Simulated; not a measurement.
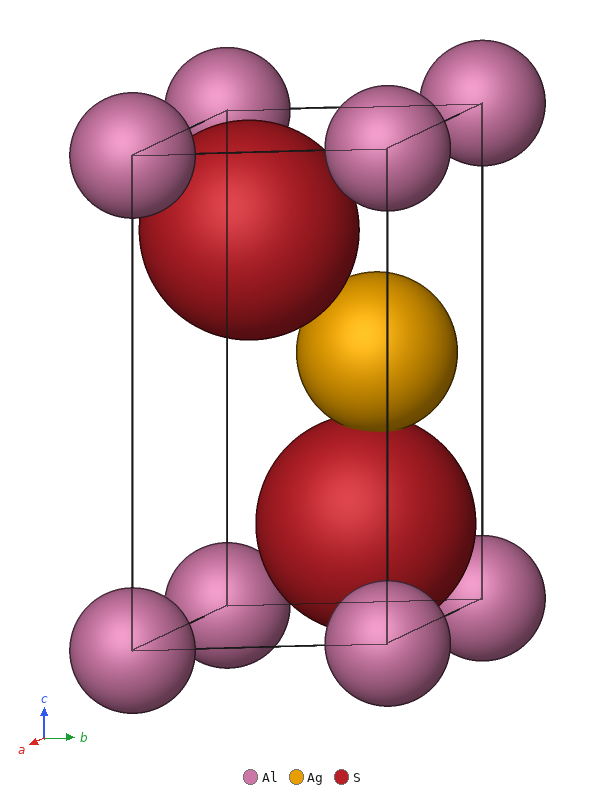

Structure drawing (space-filling), viewed slightly off an axis. The box is the simulation cell; atoms on or close to its faces, edges and corners are drawn wherever they repeat.

The program read this input:
```yaml
crystal:
  lattice:
    - [3.5000004706, 0.0, 0.0]
    - [-1.7500002353, 3.0310893208, 0.0]
    - [0.0, 0.0, 6.84]
  atoms:
    - { symbol: Al, position: [0.0, 0.0, 0.0] }
    - { symbol: Ag, position: [0.3915927317, 0.7318940418, 0.536377193] }
    - { symbol: S, position: [0.3333333333, 0.6666666667, 0.186] }
    - { symbol: S, position: [0.6666666667, 0.3333333333, 0.814] }
basis:
  ecutwfc: 420
kpoints:
  mp_grid: { grid: [9, 9, 4] }
hamiltonian:
  xc: pbesol
scf:
  occupations: { method: gaussian, width: 0.02 }
output:
  forces: true
  stress: true
  eigenvalues: true
  write_density: true
  write_potential: true
  elf: true
  volumetric_format: npy
```
Run as:
```sh
dft run input.yaml --threads 1 --pin off --max-ram 1331MiB --backend cpu --events-out ev --progress --plain --runs-dir out
```

The calculation used DFT PBEsol, scalar-relativistic, plane waves, PAW, with wavefunction cutoff 420 eV, a 9×9×4 sampling of the Brillouin zone, Gaussian smearing of 0.02 eV, no spin polarisation.

**Is the electronic structure metallic or gapped?**

A semiconductor at this level, with a gap of 1.75 eV on the k-mesh (the true edges may lie between mesh points, so the gap can be somewhat smaller).

**Under what pressure is the structure?**

The computed pressure is -0.1 GPa, close to zero.

The structure comes from a structure as deposited in the Crystallography Open Database. The cell was then strained or its atoms displaced on purpose. It was the input of a calculation with the program.

At this level of theory the cell isn't at rest (force components up to 1.2 eV/Å), so its distances can differ from those at equilibrium, the more so the softer the solid.

The PBEsol single point behind this (4 atoms in its input) took 52 s of wall time on one thread (processor not recorded). The program was a development build.
